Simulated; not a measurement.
## Ga$_{2}$O$_{3}$: geometry relaxation (part 2 of 2)

The same run, continued: Ga$_{2}$O$_{3}$ (C2/m, 10 atoms in the cell); DFT PBE, scalar-relativistic, plane waves, PAW; cutoff 420 eV, 10×10×6 k-mesh, Gaussian smearing of 0.02 eV. The structure derives from an entry of the Crystallography Open Database. The run did not end well. It belongs to a series of runs on one base structure; here: volume × 0.94, shape and atoms relaxed.

Geometry of the input (Å; fractional positions):
```
6.0826  -1.5123  0.0108
6.0826  1.5123  0.0108
-1.3705  0.0000  5.6002
Ga 0.0908  0.0908  0.7957
Ga 0.9092  0.9092  0.2043
Ga 0.6590  0.6590  0.3138
Ga 0.3410  0.3410  0.6862
O  0.1669  0.1669  0.1091
O  0.8331  0.8331  0.8909
O  0.1728  0.1728  0.5618
O  0.8272  0.8272  0.4382
O  0.4963  0.4963  0.2547
O  0.5037  0.5037  0.7453
```

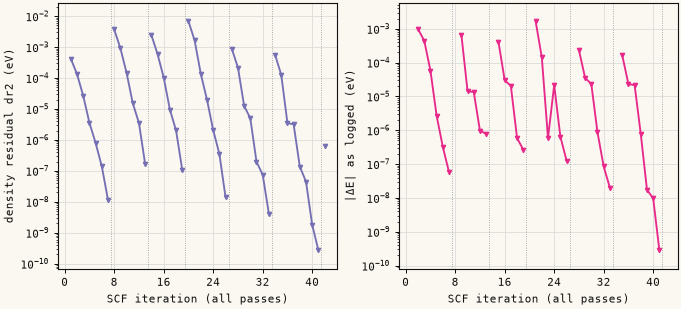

Fig. 1: Convergence of the self-consistent field: density residual dr2 and size of the energy change against the SCF iteration. Dotted lines part the SCF passes that the log prints in full.

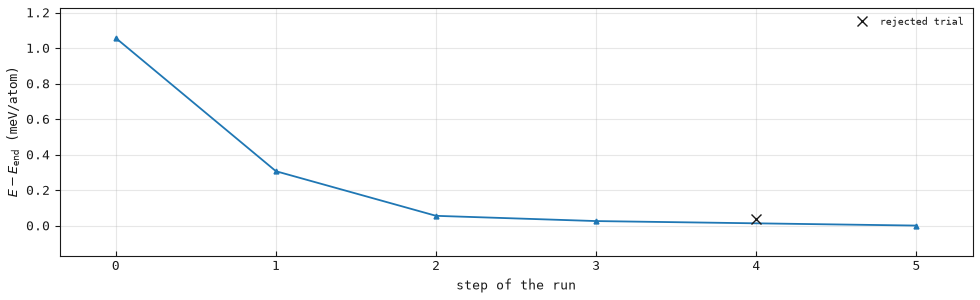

Fig. 2: Progress of the relaxation, step by step (the first geometry is step 0 here and step 1 in the log).

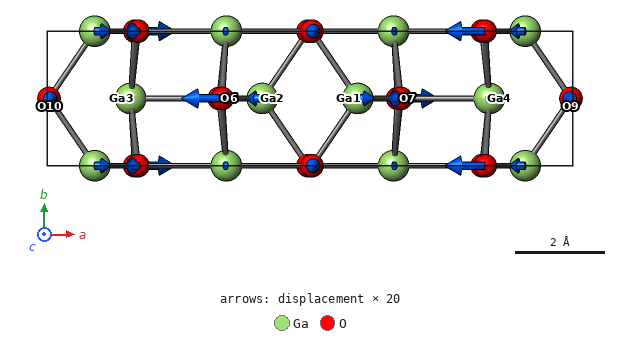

Fig. 3: The starting structure with the displacements (without the part carried along by the change of the cell) as blue arrows, magnified 20 times (ball-and-stick view of the cell 2 times as large as that of the calculation, set on its symmetry axes, along the c axis). The run was cut off at its time limit before it had confirmed the relaxation, so the last structure need not be the relaxed one. Over 5 geometry steps the energy falls by 1.1 meV per atom. Largest force component: 0.18 eV/Å at the start, 0.0078 eV/Å at the end. Pressure: 11.89 GPa at the start and 10.79 GPa at the end. The line search rejected the trial step at point 4 (counted from 0) and went back. The largest moves relative to the cell, 0.047 Å, are those of O5 and O6. By element the largest moves are O 0.047 Å, Ga 0.020 Å. The drawn cell changes at constant volume: a 12.165 → 12.101 Å (−0.5 %), b 3.025 → 3.030 Å (+0.2 %), c 5.765 → 5.786 Å (+0.4 %). Distances before and after: Ga3–O5 1.935 → 1.945 Å, Ga1–O10 1.830 → 1.838 Å, Ga1–O5 1.825 → 1.832 Å. Among the angles that change: Ga1–O7–Ga4 114.8° → 112.7°. The space group stays C2/m (No. 12). (Atoms are counted from 1 in the order of the input.)

```
Step cancelled. What follows is not a result of the run: it is the report of the last solve that finished, which converged after 8 SCF iterations.
Free energy (F): -18539.907556 eV
Harris-Foulkes:  -18539.907556 eV  (|F-HF|=5.46e-11)
Internal energy: -18539.907556 eV  (E = F + TS)
E sigma→0 (E₀):  -18539.907556 eV
Fermi energy:    9.662542 eV
--- Per-component energies (eV) ---
  E_band       = -72.859809
  E_kinetic    = 1523.957157
  E_local      = -8991.763246  (includes V_loc(G=0)·N_el)
  E_nonlocal   = 2021.793487
  E_hartree    = 4044.242931
  E_xc         = -713.865601
  E_vxc        = -792.093910  (∫ρ·V_xc dr)
  E_paw        = -8942.575763  (= ΣΔE_a)
  E_vpaw       = -1923.253594  (= ΣTr[D̂ρ^β])
  E_aug_tail   = 0.014422  (compensation charges beyond the density's cutoff)
  E_ewald      = -7481.710941
  E_smearing   = -0.000000  (= −TS)
  E_closure    = 0.000000  (closes the sum)
  Σ components = -18539.907556   (vs F -18539.907556, Δ=0.00e0)
--- Forces (eV/Å), atoms counted from 1 ---
  atom   1  Ga    -0.00407456     0.00000000    -0.00783043
  atom   2  Ga     0.00407456    -0.00000000     0.00783043
  atom   3  Ga    -0.00301804     0.00000000     0.00542361
  atom   4  Ga     0.00301804    -0.00000000    -0.00542361
  atom   5  O      0.00539636    -0.00000000     0.00174081
  atom   6  O     -0.00539636     0.00000000    -0.00174081
  atom   7  O      0.00489574     0.00000000     0.00355818
  atom   8  O     -0.00489574    -0.00000000    -0.00355818
  atom   9  O      0.00496730     0.00000000     0.00165652
  atom  10  O     -0.00496730    -0.00000000    -0.00165652
  max |Σ_I F_I| component: 2.39e-18 eV/Å
--- Stress (GPa, compression-positive) ---
       10.024184       0.000000      -0.009493
        0.000000      10.021906      -0.000000
       -0.009493      -0.000000       9.978260
  P = ⅓ Tr σ = 10.0081 GPa (100.081 kbar)
--- Band table (eV; the first three rows and the last of 172) ---
  k-point 0: bands = ["-10.5870", "-9.3659", "-9.3526", "-9.2296", "-8.7579", "-8.7569", "-4.5280", "-4.4865", "-4.4816", "-4.4420", "-4.2982", "-4.2914", "-4.2846", "-4.2758", "-4.2255", "-4.0906", "-4.0860", "-4.0806", "-4.0437", "-4.0314", "-4.0172", "-4.0051", "-3.9432", "-3.8638", "-3.6982", "-3.6897", "1.3856", "2.4296", "3.6084", "4.2382", "4.8763", "5.7894", "5.7983", "6.1922", "6.4435", "6.5521", "6.6858", "6.9298", "7.4974", "7.7412", "7.7423", "7.9173", "8.1321", "8.3998", "10.9053", "14.1776", "15.2350", "15.2948", "16.2516", "17.2544", "17.9107", "17.9967", "19.7632", "20.8342"]
  k-point 1: bands = ["-10.5361", "-9.4782", "-9.3435", "-9.1896", "-8.8310", "-8.6908", "-4.5197", "-4.4874", "-4.4824", "-4.4404", "-4.3569", "-4.2979", "-4.2823", "-4.2641", "-4.2149", "-4.1021", "-4.0920", "-4.0865", "-4.0691", "-4.0197", "-4.0062", "-4.0038", "-3.9423", "-3.8398", "-3.7902", "-3.5535", "1.5080", "2.5708", "3.4523", "4.2618", "4.9308", "5.7489", "5.9494", "6.1693", "6.4003", "6.4856", "6.6171", "6.8717", "7.3396", "7.7463", "7.7551", "7.8351", "8.0525", "8.1853", "11.3831", "14.3057", "15.1615", "15.3527", "16.1376", "17.3554", "17.5639", "18.2953", "19.9853", "21.0058"]
  k-point 2: bands = ["-10.4046", "-9.6831", "-9.3470", "-9.1313", "-8.8806", "-8.6609", "-4.4989", "-4.4889", "-4.4844", "-4.4337", "-4.4244", "-4.3513", "-4.2604", "-4.2341", "-4.2141", "-4.1285", "-4.1209", "-4.0880", "-4.0777", "-4.0350", "-4.0015", "-3.9738", "-3.9408", "-3.8502", "-3.7944", "-3.4280", "1.8668", "2.8304", "3.1350", "4.1968", "5.1447", "5.8045", "5.8619", "6.1660", "6.3500", "6.4206", "6.5134", "6.8736", "7.0622", "7.2899", "7.7629", "7.7675", "7.9283", "8.1366", "12.3341", "14.1564", "15.1277", "15.5279", "16.1795", "16.7990", "17.9715", "18.4862", "20.3267", "20.5502"]
  k-point 171: bands = ["-10.1725", "-9.7034", "-9.5449", "-9.2280", "-8.9266", "-8.6043", "-4.5036", "-4.4973", "-4.4918", "-4.4744", "-4.4264", "-4.4255", "-4.2867", "-4.2421", "-4.2385", "-4.2087", "-4.1455", "-4.1401", "-4.0720", "-4.0711", "-3.9983", "-3.9937", "-3.9381", "-3.9084", "-3.4199", "-3.2053", "2.7595", "2.8963", "3.2118", "3.8028", "4.6687", "5.3033", "5.4079", "5.7095", "6.0131", "6.1532", "6.6384", "7.1700", "7.5777", "7.6802", "7.7455", "7.8654", "7.8856", "8.3913", "13.7044", "13.8006", "14.8167", "15.0104", "15.6360", "16.0326", "18.1665", "18.8460", "20.2643", "20.5319"]
End of that report.
Error: SIGTERM received: cancelled by the caller after 1 completed SCF iterations
```

Trajectory as extended XYZ (Å, eV, eV/Å), 6 frames, from step=1 to step=6
```
10
Lattice="6.0826 -1.5123 0.0108 6.0826 1.5123 0.0108 -1.3705 0.0000 5.6002" Properties=species:S:1:pos:R:3:forces:R:3 step=1 energy=-18539.89699 pressure_GPa=11.89
Ga    0.0137    0.0000    4.4581    0.0856   0.0000  -0.0207
Ga   10.7810    0.0000    1.1637   -0.0856   0.0000   0.0207
Ga    7.5869    0.0000    1.7718    0.0021   0.0000   0.0530
Ga    3.2078    0.0000    3.8499   -0.0021   0.0000  -0.0530
O     1.8811    0.0000    0.6144    0.1758   0.0000   0.0137
O     8.9136    0.0000    5.0074   -0.1758   0.0000  -0.0137
O     1.3317    0.0000    3.1499   -0.0244   0.0000  -0.0428
O     9.4630    0.0000    2.4719    0.0244   0.0000   0.0428
O     5.6887    0.0000    1.4370    0.1395   0.0000   0.0579
O     5.1060    0.0000    4.1848   -0.1395   0.0000  -0.0579
10
Lattice="6.0743 -1.5134 0.0133 6.0743 1.5134 0.0133 -1.3664 0.0000 5.6030" Properties=species:S:1:pos:R:3:forces:R:3 step=2 energy=-18539.90449 pressure_GPa=11.36
Ga    0.0159    0.0000    4.4619    0.0575   0.0000  -0.0140
Ga   10.7662    0.0000    1.1676   -0.0575   0.0000   0.0140
Ga    7.5859    0.0000    1.7713   -0.0213   0.0000   0.0384
Ga    3.1962    0.0000    3.8582    0.0213   0.0000  -0.0384
O     1.9020    0.0000    0.6119    0.0840   0.0000   0.0191
O     8.8801    0.0000    5.0176   -0.0840   0.0000  -0.0191
O     1.3258    0.0000    3.1447   -0.0006   0.0000  -0.0310
O     9.4563    0.0000    2.4848    0.0006   0.0000   0.0310
O     5.6874    0.0000    1.4346    0.0879   0.0000   0.0271
O     5.0947    0.0000    4.1948   -0.0879   0.0000  -0.0271
10
Lattice="6.0650 -1.5149 0.0084 6.0650 1.5149 0.0084 -1.3688 0.0000 5.6074" Properties=species:S:1:pos:R:3:forces:R:3 step=3 energy=-18539.90701 pressure_GPa=10.88
Ga    0.0175    0.0000    4.4664    0.0291   0.0000   0.0090
Ga   10.7436    0.0000    1.1576   -0.0291   0.0000  -0.0090
Ga    7.5769    0.0000    1.7650   -0.0322   0.0000   0.0069
Ga    3.1843    0.0000    3.8591    0.0322   0.0000  -0.0069
O     1.9193    0.0000    0.6123   -0.0067   0.0000  -0.0207
O     8.8419    0.0000    5.0118    0.0067   0.0000   0.0207
O     1.3185    0.0000    3.1387   -0.0257   0.0000  -0.0036
O     9.4427    0.0000    2.4854    0.0257   0.0000   0.0036
O     5.6803    0.0000    1.4256    0.0097   0.0000  -0.0032
O     5.0809    0.0000    4.1984   -0.0097   0.0000   0.0032
10
Lattice="6.0441 -1.5155 -0.0011 6.0441 1.5155 -0.0011 -1.3729 0.0000 5.6266" Properties=species:S:1:pos:R:3:forces:R:3 step=4 energy=-18539.90730 pressure_GPa=10.78
Ga    0.0253    0.0000    4.4897   -0.0095   0.0000  -0.0232
Ga   10.6900    0.0000    1.1346    0.0095   0.0000   0.0232
Ga    7.5388    0.0000    1.7630   -0.0081   0.0000   0.0194
Ga    3.1765    0.0000    3.8614    0.0081   0.0000  -0.0194
O     1.9156    0.0000    0.6199    0.0174   0.0000   0.0065
O     8.7997    0.0000    5.0045   -0.0174   0.0000  -0.0065
O     1.3044    0.0000    3.1417    0.0160   0.0000   0.0092
O     9.4108    0.0000    2.4827   -0.0160   0.0000  -0.0092
O     5.6475    0.0000    1.4127    0.0167   0.0000   0.0051
O     5.0677    0.0000    4.2117   -0.0167   0.0000  -0.0051
10
Lattice="6.0573 -1.5149 0.0025 6.0573 1.5149 0.0025 -1.3725 0.0000 5.6155" Properties=species:S:1:pos:R:3:forces:R:3 step=5 energy=-18539.90716 pressure_GPa=10.78 accepted=F
Ga    0.0241    0.0000    4.4783    0.0037   0.0000   0.0429
Ga   10.7181    0.0000    1.1423   -0.0037   0.0000  -0.0429
Ga    7.5546    0.0000    1.7682    0.0286   0.0000  -0.0675
Ga    3.1876    0.0000    3.8524   -0.0286   0.0000   0.0675
O     1.9200    0.0000    0.6185   -0.0163   0.0000   0.0087
O     8.8222    0.0000    5.0021    0.0163   0.0000  -0.0087
O     1.3115    0.0000    3.1390   -0.0046   0.0000   0.0023
O     9.4307    0.0000    2.4816    0.0046   0.0000  -0.0023
O     5.6643    0.0000    1.4152   -0.0090   0.0000   0.0159
O     5.0779    0.0000    4.2054    0.0090   0.0000  -0.0159
10
Lattice="6.0507 -1.5152 0.0006 6.0507 1.5152 0.0006 -1.3728 0.0000 5.6210" Properties=species:S:1:pos:R:3:forces:R:3 step=6 energy=-18539.90756 pressure_GPa=10.79
Ga    0.0234    0.0000    4.4830   -0.0041   0.0000  -0.0078
Ga   10.7053    0.0000    1.1392    0.0041   0.0000   0.0078
Ga    7.5489    0.0000    1.7631   -0.0030   0.0000   0.0054
Ga    3.1798    0.0000    3.8591    0.0030   0.0000  -0.0054
O     1.9173    0.0000    0.6179    0.0054   0.0000   0.0017
O     8.8114    0.0000    5.0043   -0.0054   0.0000  -0.0017
O     1.3082    0.0000    3.1405    0.0049   0.0000   0.0036
O     9.4205    0.0000    2.4817   -0.0049   0.0000  -0.0036
O     5.6570    0.0000    1.4153    0.0050   0.0000   0.0017
O     5.0717    0.0000    4.2069   -0.0050   0.0000  -0.0017
```

Outcome

```json
{"quantity": "outcome", "value": "stopped at the time limit"}
{"quantity": "space group (tolerance 0.01 Å)", "value": "C2/m (12)"}
{"quantity": "final cell", "value": "a = 6.238 Å, b = 6.238 Å, c = 5.786 Å, α = 103.30°, β = 103.30°, γ = 28.12°"}
{"quantity": "wall time", "value": "3.2 min (CPU time 6.2 min)"}
{"quantity": "peak memory", "value": "0.95 GiB"}
```

The run was cut off by its time limit, so the output is incomplete.
